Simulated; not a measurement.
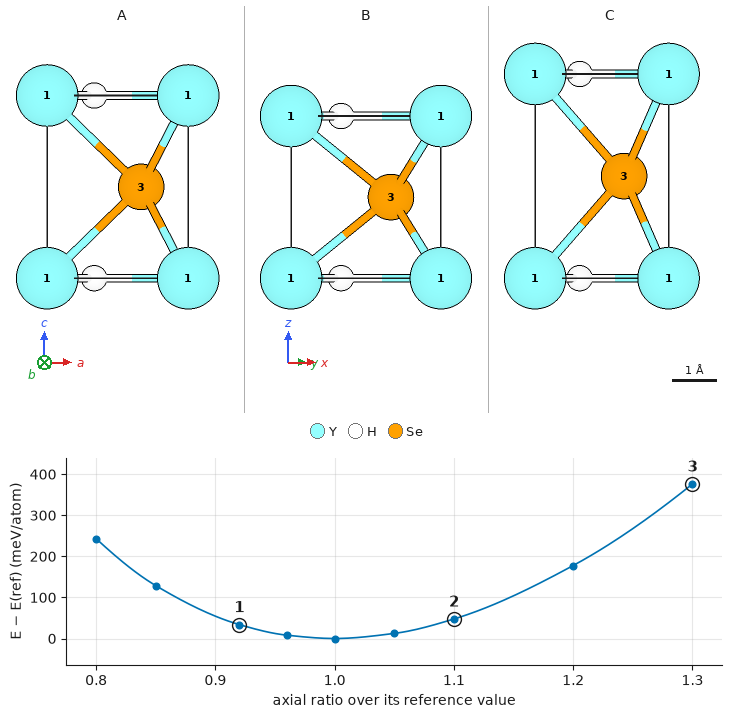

Energy scan for crystalline YHSe (P-6m2), in which the ratio of the cell's length along z to its lengths across, counted as 1 for the reference, is changed at fixed volume (a c/a path), with the atoms kept at their fractional coordinates. x, y and z are the Cartesian axes of the input. The frames are shuffled; the numbered points of the plot belong to them. The picture is a ball-and-stick view of the cell of the calculation, seen along the b axis.

All numbers below come from DFT PBE, scalar-relativistic, plane waves, PAW. Settings: plane-wave cutoff 420 eV; k-point mesh 9 × 9 × 8; occupations gaussian; smearing width 0.05 eV; no spin polarisation. Energies (free energies at the smearing named) are counted from the cell as listed in its source, which wasn't relaxed.

Q: Match the frames to the points.

A: Point 1 is frame B (the relative ratio 0.92, 34 meV/atom); 2 is frame A (the relative ratio 1.10, 48 meV/atom); 3 is frame C (the relative ratio 1.30, 376 meV/atom). The lowest computed point lies at the relative ratio 1.00 (0 meV/atom). The end points stand at 243 meV/atom (0.80) and 376 meV/atom (1.30). The distortion keeps the space group P-6m2. At the relative ratio 1.30 the cell of the drawing goes a 3.841 → 3.519 Å, b 3.841 → 3.519 Å, c 3.916 → 4.664 Å. The band gap on the mesh, 1.55 eV in the reference, closes at 0.80.

Timing: 9 of the runs behind this (PBE single point; inputs of 3 atoms) took 2.2 to 2.5 s of wall time each (median 2.4 s), on one thread (processor not recorded). The program was a development build.
